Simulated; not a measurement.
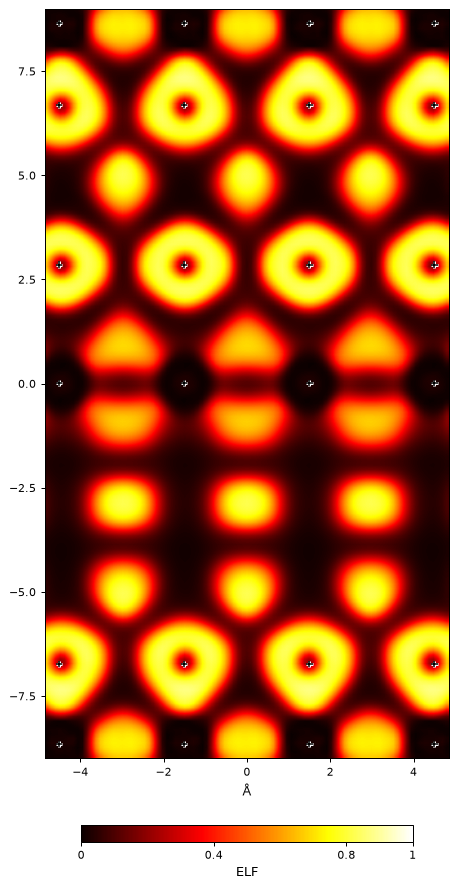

The electron localisation function on a plane through atoms (crosses mark nuclei in the plane).

Level of theory: Kohn-Sham DFT of a periodic cell, LDA, built-in PAW.

Candidates:
A. InP, a = 5.37 Å, b = 5.37 Å, c = 5.37 Å, α = 90.00°, β = 90.00°, γ = 90.00°. Space group F-43m; computed pressure about 30 GPa in this cell.
B. Al2O3, a = 3.00 Å, b = 3.00 Å, c = 17.30 Å, α = 90.00°, β = 90.00°, γ = 120.00°. Space group R3m; a structure from a database of computed crystals, not necessarily the ambient phase; computed pressure about −4 GPa in this cell.
C. SnO2, a = 5.18 Å, b = 5.18 Å, c = 5.18 Å, α = 90.00°, β = 90.00°, γ = 90.00°. Space group Pa-3; a structure from a database of computed crystals, not necessarily the ambient phase; computed pressure about −12 GPa in this cell.

Question: Which candidate gave the map?

Answer: Candidate B: Al2O3 on the (100) plane of the conventional cell, which holds Al and O. Al–O (1.92 Å): the ELF peaks at about 0.90 in the valence shell of O, 0.7 Å from its nucleus, and is about 0.80 at the midpoint. Al–O (1.96 Å): the ELF peaks at about 0.85 in the valence shell of O, 0.7 Å from its nucleus, and is about 0.80 at the midpoint.

Wall times: LDA cell relaxation (2 atoms), 7.1 s on 2 threads; LDA band structure (2 runs, 5 to 12 atoms), 7.5 to 13 s each on 1 to 4 threads. They ran on Arm Neoverse V2 or Intel Xeon at 2.3 GHz. The times give a sense of scale, and aren't a controlled comparison. The hosts were shared, so the times are rough. The program was a development build.
